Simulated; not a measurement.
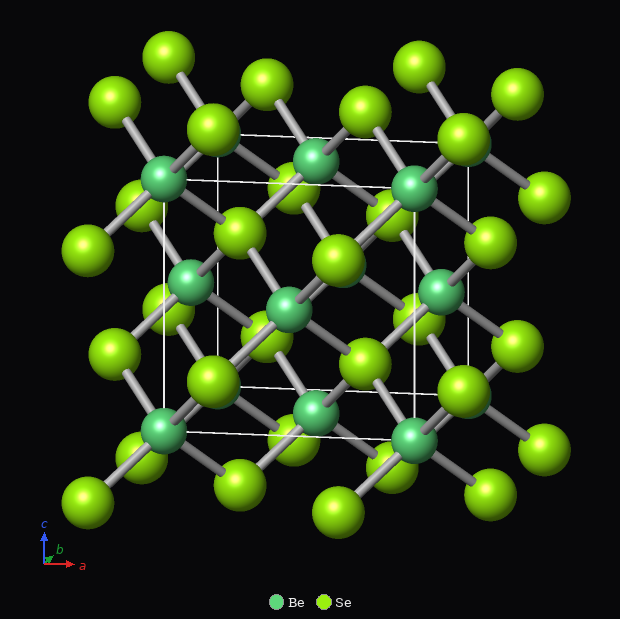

Ball-and-stick representation of a periodic structure, projected slightly off an axis. The conventional unit cell is outlined; an atom on or near a face, edge or corner is repeated at each equivalent position. Atoms of adjacent cells appear where they bond to atoms in the box.

BeSe, zinc blende (sphalerite type), space group F-43m (No. 216), a = 5.162 Å, b = 5.162 Å, c = 5.162 Å, α = 90.00°, β = 90.00°, γ = 90.00°. The initial geometry was a structure as deposited in the Crystallography Open Database. Earlier steps of the study may have refined or changed the cell and positions. An electronic-structure calculation with the program was run on it.

This one geometry was computed with an electronic-structure code (DFT, plane waves, PAW) at six levels of theory: PBE0, LC-wPBE, r2SCAN, HSE06, Hartree-Fock and PBE with spin-orbit coupling. It was relaxed beforehand with r2SCAN.

### Which level gives the highest pressure at this volume, and what does that say about its equilibrium volume?

Highest: Hartree-Fock (4.5 GPa), which points to the largest equilibrium volume. Lowest, with the smallest volume: LC-wPBE (-2.5 GPa). Levels within 0.5 GPa of each other can't be told apart.

### How does the band gap change with the level of theory?

PBE with spin-orbit coupling: a gap of 2.51 eV, indirect; r2SCAN: a gap of 3.12 eV, indirect; HSE06: a gap of 3.49 eV, indirect; PBE0: a gap of 4.17 eV, indirect; LC-wPBE: a gap of 8.02 eV, indirect; Hartree-Fock: a gap of 9.40 eV, indirect.

### Collect the results in a table.

| level | cutoff (eV) | k-mesh of the run's cell | gap (eV) | pressure (GPa) |
| --- | --- | --- | --- | --- |
| PBE0 | 420 | 6×6×6 | 4.17 | -0.7 |
| LC-wPBE | 420 | 6×6×6 | 8.02 | -2.5 |
| r2SCAN | 500 | 8×8×8 | 3.12 | 0.0 |
| HSE06 | 420 | 6×6×6 | 3.49 | -0.7 |
| Hartree-Fock | 420 | 6×6×6 | 9.40 | 4.5 |
| PBE with spin-orbit coupling | 420 | 8×8×8 | 2.51 | 0.7 |

Gaps are taken on the k-mesh or band path of each run.

Run times: 6 timed runs behind this (inputs of 2 atoms) took 2.3 to 38 s of wall time each (median 27 s), on 2 threads of Arm Neoverse V1. Among them: r2SCAN single point, 2.3 s; LC-wPBE single point, 20 s; PBE0 single point, 35 s; HSE06 single point, 36 s. Launch command: `dft run input.yaml --threads 2 --pin off --max-ram 2211MiB --backend cpu --events-out ev --progress --plain --runs-dir out`. The times give a sense of scale, and aren't a controlled comparison. The hosts were shared, and the program was a development build.
